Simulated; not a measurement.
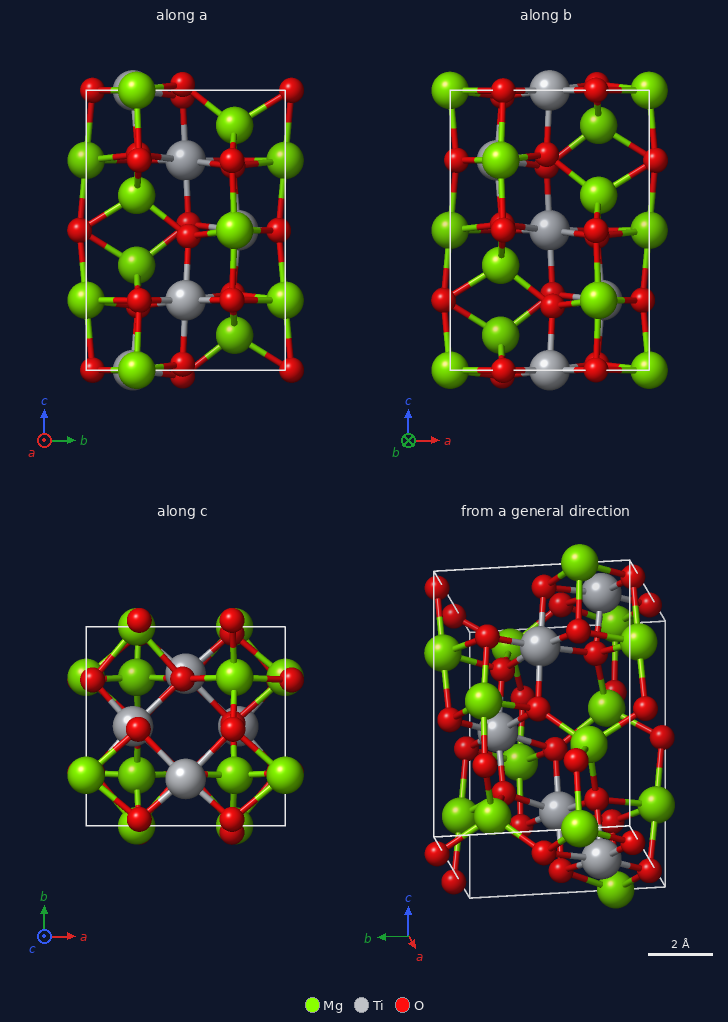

The image is a ball-and-stick drawing of a crystal, viewed along the a axis, along the b axis, along the c axis and from a general direction. One conventional unit cell is framed, with atoms on its boundary repeated.

Lattice: a = 6.226 Å, b = 6.226 Å, c = 8.754 Å, α = 90.00°, β = 90.00°, γ = 90.00°.

Determine the stoichiometry.

Answer. Mg2TiO4. The cell holds 8 Mg, 4 Ti, 16 O, counting shared atoms by their share.

Describe the environment of the Ti atoms.

Answer. Each Ti has six O in a distorted octahedral arrangement at about 1.9 to 2.2 Å. Some metal-metal contacts may not be counted.

In how many dimensions do the bonds extend?

Answer. The bonds build a three-dimensional framework.

The structure was taken from a structure listed in the Materials Project. It was relaxed at fixed volume with DFT PBE, scalar-relativistic, plane waves, PAW.

At this level of theory the cell isn't at rest (stretched, at -11 GPa), so its distances can differ from those at equilibrium, the more so the softer the solid.

The PBE fixed-volume relaxation behind this (28 atoms in its input) took 71 s on 4 threads of Intel Xeon 6975P-C (Granite Rapids), with a peak memory of 1.6 GiB. The host was shared with other jobs. The program was a development build.
